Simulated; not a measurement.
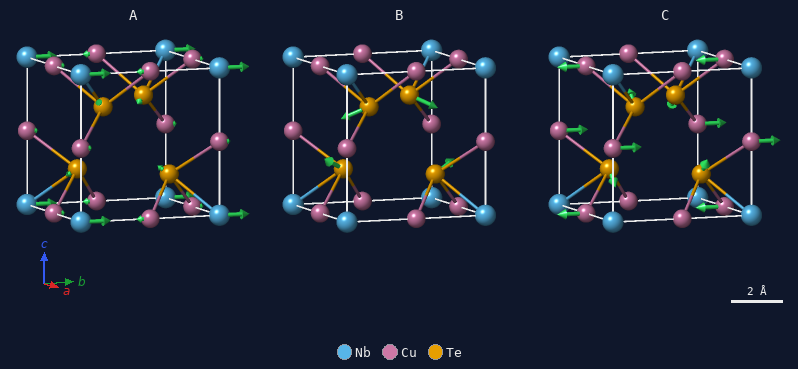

Modes of crystalline NbCu$_{3}$Te$_{4}$, space group P-43m (No. 215), at the zone centre (one member of each degenerate set). The green arrows give the relative displacements of the atoms. Style: ball-and-stick. Shown: the cell of the calculation, slightly off an axis.

These are results of DFT PBEsol, scalar-relativistic, plane waves, PAW, not measurements.

Frequencies are those without the non-analytic (LO–TO) term.

Q: Give the symmetry species and the selection rules of each.

A: A is T₂, infrared- and Raman-active by symmetry (262 cm⁻¹). B is E, Raman-active by symmetry (132 cm⁻¹). C is T₁, silent by symmetry (neither infrared- nor Raman-active) (63 cm⁻¹).

The PBEsol phonon run behind this took 5.5 min of wall time on 2 threads of Arm Neoverse V2, with a peak memory of 1.5 GiB. The host was shared, and the program was a development build.
